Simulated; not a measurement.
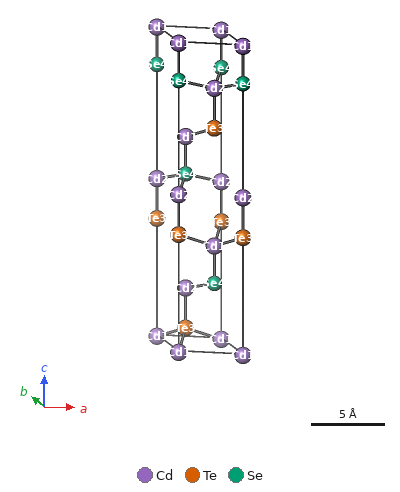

Fig. 1: The structure as given in the input (ball-and-stick view of the cell 3 times as large as that of the calculation, set on its symmetry axes, seen slightly off an axis; atoms are numbered from 1 in the order of the input). Near neighbours in the crystal (not all of them lie inside the picture): Cd has 1 Se at 2.66 Å and 3 Te at 2.80 Å; Cd has 3 Se at 2.71 Å and 1 Te at 2.84 Å; Te has 4 Cd at 2.80 to 2.84 Å; Se has 4 Cd at 2.66 to 2.71 Å.

# Cd2TeSe: a changed input and its effect

System: Cd2TeSe (R3m, 4 atoms in the cell).
Method of the first run: DFT r2SCAN, scalar-relativistic, plane waves, PAW, no spin polarisation.

The structure derives from a Materials Project entry. Text and figures count atoms from 1; the logs count them from 0 in places.

## Input file, the first run
```yaml
crystal:
  lattice:
    - [2.2472364816, 1.2974425876, 7.3318729608]
    - [-2.2472364816, 1.2974425876, 7.3318729608]
    - [0.0, -2.5948851752, 7.3318729608]
  atoms:
    - { symbol: Cd, position: [0.00503637, 0.00503637, 0.00503637] }
    - { symbol: Cd, position: [0.49501963, 0.49501963, 0.49501963] }
    - { symbol: Te, position: [0.62402927, 0.62402927, 0.62402927] }
    - { symbol: Se, position: [0.12591573, 0.12591573, 0.12591573] }
basis:
  ecutwfc: 500
kpoints:
  mp_grid: { grid: [3, 3, 3] }
hamiltonian:
  xc: r2scan
scf:
  occupations: { method: gaussian, width: 0.02 }
output:
  forces: true
  stress: true
  eigenvalues: true
```

Hardware: 2 threads of an Arm (aarch64) CPU, shared host.

## Output, shortened to warnings, some set-up lines, iterations and results (the first run)
```
Basis set: ecut = 500 eV, 3261 PW (Γ), FFT grids on a1−a3, a2−a3, a3, exchange–correlation on 144×144×240 points (64 copies of the dense FFT grid, shifted against one another)
Symmetry: 6 space group operations
k-points: 6 of 27 (time reversal used)
Initial density: superposition of atomic densities (neutral atoms: chi_scale 0, normalization atom), corrected by the library's trained network
[...]
SCF iter   1: F=—  HF=-29011.679474 eV  |F-HF|=—  |Δ(HF+E_count)|=         —  Δρ=5.44e-3  dr2=2.79e-2  dr2_τ=2.71e-2  ethr=1.77e-3  ⟨swp⟩=7.0  Hψ=1041  notcnv=0
SCF iter   2: F=—  HF=-29011.693311 eV  |F-HF|=—  |Δ(HF+E_count)|=   1.38e-2  Δρ=2.95e-3  dr2=6.70e-3  dr2_τ=1.08e-3  ethr=3.88e-5  ⟨swp⟩=3.0  Hψ=525  notcnv=0  defer=13
SCF iter   3: F=—  HF=-29011.695811 eV  |F-HF|=—  |Δ(HF+E_count)|=   2.50e-3  Δρ=8.83e-4  dr2=9.61e-4  dr2_τ=5.93e-5  ethr=9.30e-6  ⟨swp⟩=2.7  Hψ=442  notcnv=0  defer=7
SCF iter   4: F=—  HF=-29011.696052 eV  |F-HF|=—  |Δ(HF+E_count)|=   2.41e-4  Δρ=1.89e-4  dr2=4.64e-5  dr2_τ=2.58e-6  ethr=1.33e-6  ⟨swp⟩=2.0  Hψ=453  notcnv=0  defer=7
SCF iter   5: F=—  HF=-29011.696011 eV  |F-HF|=—  |Δ(HF+E_count)|=   4.09e-5  Δρ=7.00e-5  dr2=7.55e-6  dr2_τ=1.76e-7  ethr=6.45e-8  ⟨swp⟩=2.0  Hψ=359  notcnv=0  defer=7
SCF iter   6: F=—  HF=-29011.696015 eV  |F-HF|=—  |Δ(HF+E_count)|=   3.98e-6  Δρ=2.21e-5  dr2=7.17e-7  dr2_τ=2.14e-8  ethr=1.05e-8  ⟨swp⟩=2.0  Hψ=359  notcnv=0  defer=7
SCF iter   7: F=-29011.696015 eV  HF=-29011.696015 eV  |F-HF|=3.76e-8  |Δ(HF+E_count)|=   1.89e-7  Δρ=6.45e-6  dr2=7.62e-8  dr2_τ=2.36e-9  ethr=1.39e-10  ⟨swp⟩=8.8  Hψ=1113  …
SCF 1 converged in 7 iterations: F = -29011.696015 eV  dr2 = 7.62e-8
SCF converged after 7 iterations
Free energy (F): -29011.696015 eV
Harris-Foulkes:  -29011.696015 eV  (|F-HF|=3.76e-8)
Internal energy: -29011.696015 eV  (E = F + TS)
E sigma→0 (E₀):  -29011.696015 eV
Fermi energy:    7.317928 eV
--- Per-component energies (eV) ---
  E_band       = -1780.688582
  E_kinetic    = 1309.708831
  E_local      = -11998.375577  (includes V_loc(G=0)·N_el)
  E_nonlocal   = -835.958445
  E_hartree    = 5857.384422
  E_xc         = -549.705831
  E_vxc        = -708.658074  (∫ρ·V_xc dr)
  E_paw        = -14824.821719  (= ΣΔE_a)
  E_vpaw       = -1308.889630  (= ΣTr[D̂ρ^β])
  E_aug_tail   = -0.000233  (compensation charges beyond the density's cutoff)
  E_vtau       = 46.705026  (kinetic-family band-sum trace: ∫τ·v_τ [+ j·A + Jᵃ·Aᵃ] dr)
  E_ewald      = -7967.318007
  E_core_change = -2.609456  (= ΣΔE_core)
  E_smearing   = -0.000000  (= −TS)
  E_closure    = 0.000000  (closes the sum)
  Σ components = -29011.696015   (vs F -29011.696015, Δ=0.00e0)
--- Forces (eV/Å), atoms counted from 1 ---
  atom   1  Cd     0.00000000     0.00000000     0.07945337
  atom   2  Cd     0.00000000     0.00000000     0.03307077
  atom   3  Te     0.00000000    -0.00000000    -0.06310201
  atom   4  Se     0.00000000    -0.00000000    -0.04946617
  max |Σ_I F_I| component: 4.40e-5 eV/Å
--- Stress (GPa, compression-positive) ---
        0.582431       0.000000      -0.000000
        0.000000       0.582431       0.000000
        0.000000       0.000000      -0.411636
  P = ⅓ Tr σ = 0.2511 GPa (2.511 kbar)
```

For the second run the input was changed thus:
```diff
-  mp_grid: { grid: [3, 3, 3] }
+  mp_grid: { grid: [9, 9, 9] }
+  populations: true
```

What does this change do to the results?

The free energy of the second run is 50.4 meV per atom lower, which measures how much it depends on this numerical setting. The pressure goes from 0.25 to −0.13 GPa. The largest force goes from 0.079 to 0.029 eV/Å. The number of SCF iterations is the same. The irreducible k-points go from 6 to 85.

## Output, shortened to warnings, some set-up lines, iterations and results (the second run)
```
Basis set: ecut = 500 eV, 3261 PW (Γ), FFT grids on a1−a3, a2−a3, a3, exchange–correlation on 144×144×240 points (64 copies of the dense FFT grid, shifted against one another)
Symmetry: 6 space group operations
k-points: 85 of 729 (time reversal used)
Initial density: superposition of atomic densities (neutral atoms: chi_scale 0, normalization atom), corrected by the library's trained network
[...]
SCF iter   1: F=—  HF=-29011.882558 eV  |F-HF|=—  |Δ(HF+E_count)|=         —  Δρ=4.80e-3  dr2=1.86e-2  dr2_τ=2.52e-2  ethr=1.77e-3  ⟨swp⟩=7.7  Hψ=15326  notcnv=0  defer=3
SCF iter   2: F=—  HF=-29011.895380 eV  |F-HF|=—  |Δ(HF+E_count)|=   1.28e-2  Δρ=2.60e-3  dr2=4.23e-3  dr2_τ=8.80e-4  ethr=2.59e-5  ⟨swp⟩=2.9  Hψ=7578  notcnv=0  defer=201
SCF iter   3: F=—  HF=-29011.897450 eV  |F-HF|=—  |Δ(HF+E_count)|=   2.07e-3  Δρ=8.28e-4  dr2=7.46e-4  dr2_τ=5.04e-5  ethr=5.87e-6  ⟨swp⟩=2.0  Hψ=4525  notcnv=0  defer=201
SCF iter   4: F=—  HF=-29011.897743 eV  |F-HF|=—  |Δ(HF+E_count)|=   2.93e-4  Δρ=1.72e-4  dr2=5.54e-5  dr2_τ=2.13e-6  ethr=1.04e-6  ⟨swp⟩=2.0  Hψ=6038  notcnv=0  defer=201
SCF iter   5: F=—  HF=-29011.897726 eV  |F-HF|=—  |Δ(HF+E_count)|=   1.68e-5  Δρ=6.26e-5  dr2=7.58e-6  dr2_τ=1.53e-7  ethr=7.69e-8  ⟨swp⟩=2.0  Hψ=5919  notcnv=0  defer=201
SCF iter   6: F=—  HF=-29011.897729 eV  |F-HF|=—  |Δ(HF+E_count)|=   2.76e-6  Δρ=2.37e-5  dr2=7.63e-7  dr2_τ=2.69e-8  ethr=1.05e-8  ⟨swp⟩=2.0  Hψ=5004  notcnv=0  defer=201
SCF iter   7: F=-29011.897729 eV  HF=-29011.897729 eV  |F-HF|=9.46e-9  |Δ(HF+E_count)|=   1.86e-7  Δρ=7.45e-6  dr2=8.42e-8  dr2_τ=2.73e-9  ethr=1.39e-10  ⟨swp⟩=8.3  Hψ=19678  …
SCF 1 converged in 7 iterations: F = -29011.897729 eV  dr2 = 8.42e-8
SCF converged after 7 iterations
Free energy (F): -29011.897729 eV
Harris-Foulkes:  -29011.897729 eV  (|F-HF|=9.46e-9)
Internal energy: -29011.897729 eV  (E = F + TS)
E sigma→0 (E₀):  -29011.897729 eV
Fermi energy:    7.291906 eV
--- Per-component energies (eV) ---
  E_band       = -1782.821253
  E_kinetic    = 1309.084815
  E_local      = -11996.041412  (includes V_loc(G=0)·N_el)
  E_nonlocal   = -836.154652
  E_hartree    = 5855.325885
  E_xc         = -549.599872
  E_vxc        = -708.585714  (∫ρ·V_xc dr)
  E_paw        = -14824.584797  (= ΣΔE_a)
  E_vpaw       = -1308.542062  (= ΣTr[D̂ρ^β])
  E_aug_tail   = -0.000233  (compensation charges beyond the density's cutoff)
  E_vtau       = 46.747900  (kinetic-family band-sum trace: ∫τ·v_τ [+ j·A + Jᵃ·Aᵃ] dr)
  E_ewald      = -7967.318007
  E_core_change = -2.609456  (= ΣΔE_core)
  E_smearing   = -0.000000  (= −TS)
  E_closure    = 0.000000  (closes the sum)
  Σ components = -29011.897729   (vs F -29011.897729, Δ=0.00e0)
--- Forces (eV/Å), atoms counted from 1 ---
  atom   1  Cd     0.00000000     0.00000000     0.02906497
  atom   2  Cd     0.00000000     0.00000000    -0.01546355
  atom   3  Te     0.00000000    -0.00000000    -0.00609262
  atom   4  Se     0.00000000    -0.00000000    -0.00751513
  max |Σ_I F_I| component: 6.32e-6 eV/Å
--- Stress (GPa, compression-positive) ---
       -0.139379       0.000000       0.000000
        0.000000      -0.139379       0.000000
        0.000000       0.000000      -0.120657
  P = ⅓ Tr σ = -0.1331 GPa (-1.331 kbar)
--- Löwdin populations: 4 sites ---
  site symbol       q [e]
     0     Cd     18.7997
     1     Cd     18.7661
     2     Te     16.9816
     3     Se     17.0739
  spilling = 0.005260 (of n_electrons = 72.000000)
```

## The two runs side by side

| quantity | the first run | the second run |
| --- | --- | --- |
| outcome | converged | converged |
| free energy per atom (eV) | −7252.9240 | −7252.9744 |
| gap on the mesh (eV) | 0.64 | 0.66 |
| pressure (GPa) | 0.25 | −0.13 |
| largest force (eV/Å) | 0.079 | 0.029 |
| SCF iterations | 7 | 7 |
| irreducible k-points | 6 | 85 |
| plane waves at Γ | 3261 | 3261 |
| wall time (shared host) | 6.5 s | 54 s |
